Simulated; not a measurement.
Here is a crystal structure:

```cif
data_structure
_symmetry_space_group_name_H-M 'P 1'
_symmetry_Int_Tables_number 1
_cell_length_a 6.4904
_cell_length_b 6.4904
_cell_length_c 6.4904
_cell_angle_alpha 90.000
_cell_angle_beta 90.000
_cell_angle_gamma 90.000
_cell_volume 273.41
loop_
_atom_site_label
_atom_site_type_symbol
_atom_site_fract_x
_atom_site_fract_y
_atom_site_fract_z
_atom_site_occupancy
Si1 Si 0.37500 0.50000 0.75000 1
Si2 Si 0.75000 0.37500 0.50000 1
Si3 Si 0.12500 0.50000 0.25000 1
Si4 Si 0.25000 0.12500 0.50000 1
Si5 Si 0.50000 0.75000 0.37500 1
Si6 Si 0.50000 0.25000 0.12500 1
N1 N 0.28135 0.28135 0.28135 1
N2 N 0.03135 0.96865 0.46865 1
N3 N 0.21865 0.71865 0.78135 1
N4 N 0.46865 0.03135 0.96865 1
N5 N 0.78135 0.21865 0.71865 1
N6 N 0.03135 0.03135 0.03135 1
N7 N 0.71865 0.78135 0.21865 1
N8 N 0.96865 0.46865 0.03135 1
Si7 Si 0.87500 0.00000 0.25000 1
Si8 Si 0.25000 0.87500 0.00000 1
Si9 Si 0.62500 0.00000 0.75000 1
Si10 Si 0.75000 0.62500 0.00000 1
Si11 Si 0.00000 0.25000 0.87500 1
Si12 Si 0.00000 0.75000 0.62500 1
N9 N 0.78135 0.78135 0.78135 1
N10 N 0.53135 0.46865 0.96865 1
N11 N 0.71865 0.21865 0.28135 1
N12 N 0.96865 0.53135 0.46865 1
N13 N 0.28135 0.71865 0.21865 1
N14 N 0.53135 0.53135 0.53135 1
N15 N 0.21865 0.28135 0.71865 1
N16 N 0.46865 0.96865 0.53135 1
```

Work out the structure from the coordinates.

Answer. The material is Si$_{3}$N$_{4}$. Space group: I-43d (No. 220). Lattice: body-centred cubic. Content of the cell: 12 Si, 16 N (Z = 4). The polyhedra are SiN4 tetrahedra; they share corners. Si bonds to four N in a tetrahedral arrangement at 1.76 Å. The coordination shell of N holds three Si in a trigonal planar arrangement at 1.76 Å. The bonds build a three-dimensional framework.

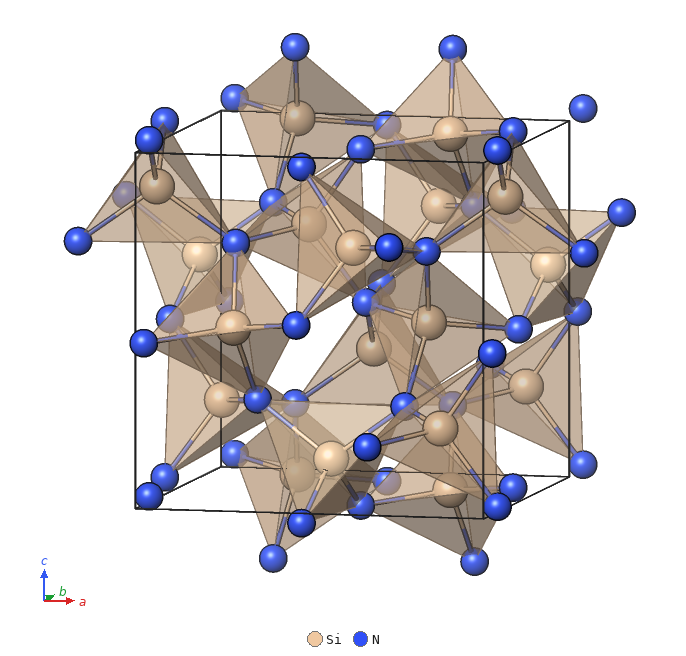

Shown here is a polyhedral view of the crystal, taken slightly off an axis. Atoms at the boundary of the conventional unit cell (the box) are drawn once for each face, edge or corner they touch. A few atoms beyond the faces are included.

The initial geometry was a structure as deposited in the Crystallography Open Database. Earlier steps of the study may have refined or changed the cell and positions. It was the input of a calculation with the program.

The run behind this (14 atoms in its input) took 85 s (wall time) on 4 threads of Intel Xeon at 2.7 GHz, with a peak memory of 1.9 GiB. Command: `dft run input.yaml --threads 4 --pin off --max-ram 10240MiB --backend cpu --events-out ev --progress --plain --runs-dir out`. The host was shared with other jobs. The program was a development build.
